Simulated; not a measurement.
**HgIBr: densities and their changes**

Space group Cmc2_1. The cell comes from a database of computed structures, not from a measurement.

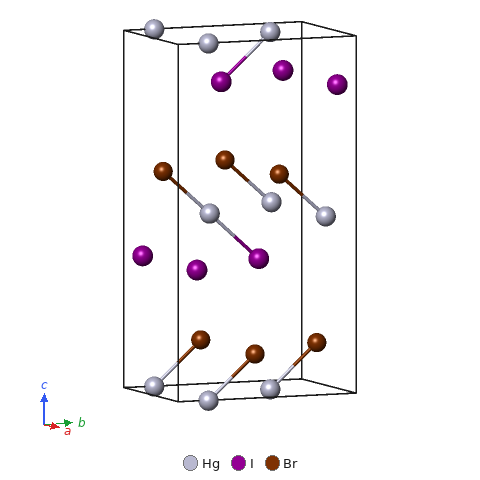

The conventional cell.

```
Hg I Br
1.0
     5.03604    0.00000    0.00000
     0.00000   -7.12611    0.00000
     0.00000    0.00000  -13.22608
Hg I Br
4 4 4
Direct
  0.00000 0.82972 0.49878
  0.50000 0.32972 0.49878
  0.00000 0.17028 0.99878
  0.50000 0.67028 0.99878
  0.00000 0.89450 0.86604
  0.50000 0.39450 0.86604
  0.00000 0.10550 0.36604
  0.50000 0.60550 0.36604
  0.00000 0.56817 0.62318
  0.50000 0.06817 0.62318
  0.00000 0.43183 0.12318
  0.50000 0.93183 0.12318
```

Computed with DFT PBE, scalar-relativistic, plane waves, PAW.

Core electrons are frozen (PAW), so the maps are meaningful between the atoms, not at the nuclei.

### 1. Bonding charge

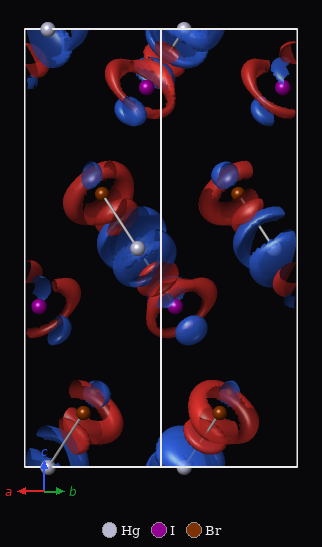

Bonding charge density, ρ(crystal) − Σ ρ(neutral atoms): red surfaces at +0.03 and blue ones at −0.03 e/Å³, in the conventional cell seen along [110] (the regions close to the nuclei are left out). Cores are masked to 0.9 Å (Hg), 0.9 Å (I) and 0.8 Å (Br).

Question: Read the map: where is density gained and where lost?

Answer: Br–Hg (2.49 Å): Δρ is +0.06 e/Å³ at the midpoint.
- Hg–I (2.64 Å): Δρ is +0.07 e/Å³ at the midpoint.
- Over the whole cell, outside the masked cores, the largest gain, 0.07 e/Å³, lies 1.1 Å from a bromine nucleus and 1.4 Å from a mercury one, and the largest loss lies at the edge of the masked core of Hg.
- In all about 0.20 e an atom is rearranged against the free atoms.
- Bader charges: Hg +0.51, I −0.16 and Br −0.35 e.

### 2. States by energy

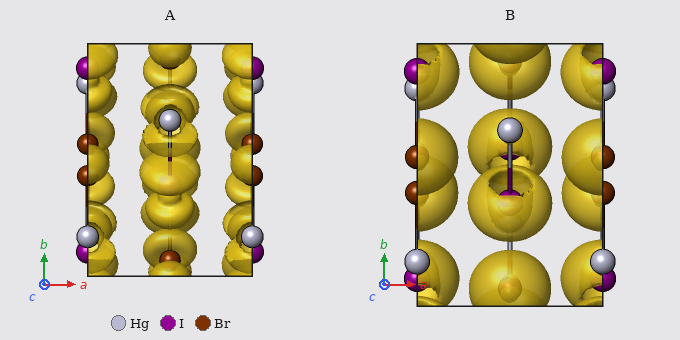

HgIBr: densities of the states in two energy windows, as isosurfaces (each at a level of its own) in the conventional cell.

Question: Match the panels to the energy ranges (zero at the valence-band maximum): −2.6 to 0.0 eV and +2.2 to +3.2 eV.

Answer: Panel A: +2.2 to +3.2 eV, a separate group of bands, mainly Hg 6s (45 %), I 5p (30 %) and Br 4p (20 %).
Panel B: −2.6 to 0.0 eV, the whole upper valence band, mainly Br 4p (50 %) and I 5p (50 %).
The characters are Löwdin shares on a minimal set of atomic orbitals.

### 3. Moving an atom

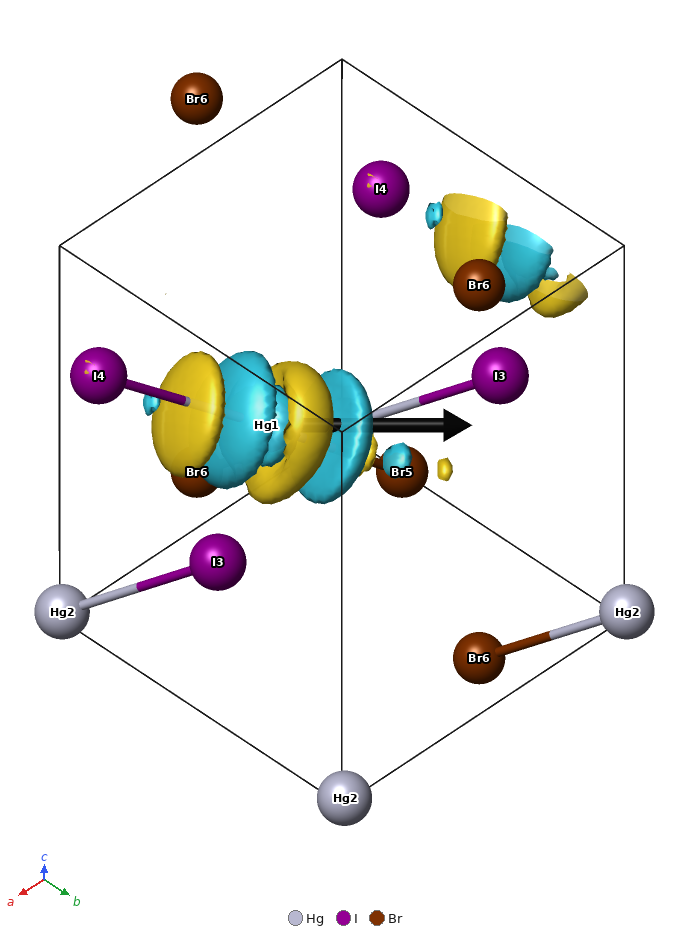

Hg1 was moved by 0.15 Å along [−1 1 0] in the axes of the cell drawn (arrow, not to scale). Change of the density less the rigid motion of the neutral atom's own density: yellow surfaces at +0.01 and cyan ones at −0.01 e/Å³, in the cell of the calculation (origin moved) seen along [111].

Question: Describe the electronic response.

Answer: About 0.13 e is rearranged in the cell. Outside the cores the largest gain lies at the edge of the masked core of Hg, and the largest loss lies there too, on other sides.

Question: How much does the computed force on the atom change?

Answer: The force on it changes by 1.40 eV/Å along the move, against it: a stiffness of about 9.3 eV/Å² for this sublattice shift.

### 4. Holes and electrons

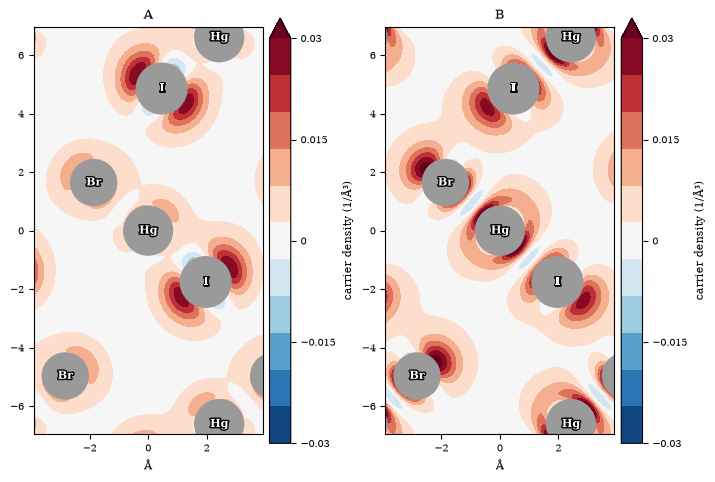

HgIBr, doped once with holes and once with electrons (0.5 e in the calculation's cell of 6 atoms, uniform background, atoms fixed). Each panel shows the carrier's density (positive where it sits) on the (100) plane of the conventional cell; grey discs cover the cores. Cores are masked to 0.9 Å (Hg), 0.9 Å (I) and 0.8 Å (Br). This is very heavy doping.

Question: Tell the hole from the electron.

Answer: A is the hole: outside the cores it is densest 1.0 Å from an iodine nucleus; it divides as I about 55 %, Br about 30 % and Hg about 15 %. B is the electron: outside the cores it is densest at the edge of the masked cores of Hg and Br; it divides as I about 40 %, Br about 35 % and Hg about 30 %. Shares are sums over atomic cells sized by the Bader volumes, which fill 25 % (Hg), 40 % (I) and 35 % (Br) of the cell, so only an excess over these marks a preference; they are shares of the net change, screening included, and the band-edge orbitals themselves can be more concentrated.

### 5. Putting it together

Charge passes from Hg (Pauling electronegativity 2.00, the largest loss an atom) to Br (2.96, the largest gain), the direction that the scale predicts; the Bader charges fall short of whole formal charges, as they usually do. The hole favours I (55 % of it on 40 % of the volume), in line with the top of the valence band, which is mainly I 5p. A carrier enters the states at the band edge, and screening then spreads part of it over the cell.

Run times: 36 s (base cell), 23 s (state densities), 32 s (moved atom), 36 s (hole) and 34 s (electron), on 2 threads of Arm Neoverse V2, on a shared host.
